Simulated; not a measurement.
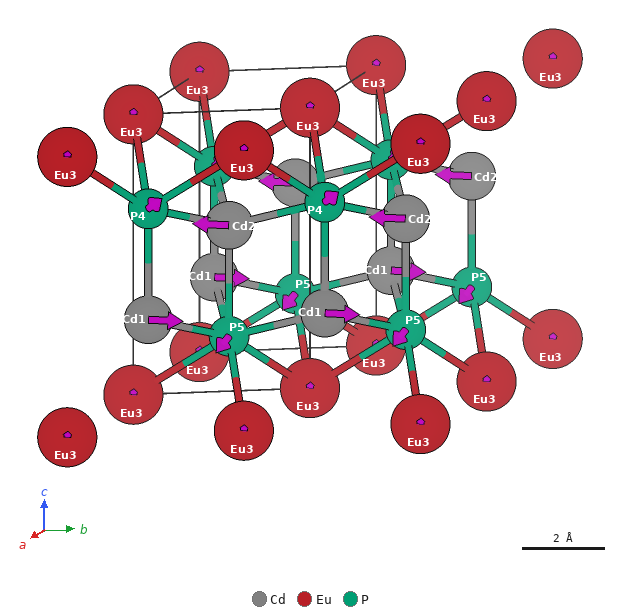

Crystalline EuCd2P2 (built on the EuCd2P2-type type). The purple arrows show how the atoms are displaced (without the part that the change of the cell carries along), magnified 20 times. Besides, the cell is strained by +0.8 % along [1 1 −2], −0.6 % roughly along [3 1 0], −1.0 % roughly along [1 3 0] (volume −0.7 %). Style: ball-and-stick. Shown: the cell of the calculation, repeated 2 × 2 × 1 with one cell outlined, slightly off an axis.

Theory: DFT PBE, scalar-relativistic, plane waves, PAW. (plane-wave cutoff 420 eV; k-point mesh 8 × 8 × 4; occupations gaussian; smearing width 0.05 eV; collinear spin)

**Describe the displacements and the computed response.**

Atoms are displaced by up to 0.05 Å (root mean square over those that move 0.03 Å) relative to the cell: Cd2 0.05 Å roughly along −b, Eu3 0.01 Å roughly along [−1 0 1], P5 0.03 Å roughly along [−1 −3 −2]. No relaxation follows. Near-neighbour distances before and after: Eu–P 3.053 → 2.999 to 3.068 Å, Cd–P 2.651 → 2.603 to 2.692 Å, Cd–P 2.805 → 2.844 to 2.850 Å. The space group (tolerance 0.01 Å) goes from P-3m1 (No. 164) to P1 (No. 1). Energy change: +4.8 meV per atom. Pressure: 0.0 GPa before, 0.4 GPa after. The principal stresses (compression positive) are 1.2 GPa roughly along [2 −1 0], 0.3 GPa roughly along [2 3 0], −0.4 GPa roughly along [1 1 −2]. The largest forces, 0.29 eV/Å, act on P4 and P5; on P5 it points roughly along [0 3 1]. The forces mostly point back along the displacements (cosine −0.91). The absolute magnetisation per cell goes from 7.10 to 7.11 μB (net moment 6.97 and 6.99 μB).

Limits of the set-up: 4f states are treated without a Hubbard U.

Wall times with 5 atoms in the input: PBE cell relaxation, 51 s; PBE single point, 67 s. They ran on 4 threads of Arm Neoverse V1. Launch command: `dft run input.yaml --threads 4 --pin off --max-ram 7168MiB --backend cpu --events-out ev --progress --plain --runs-dir out`. Each time covers all that its run computed. The hosts were shared, and the program was a development build.
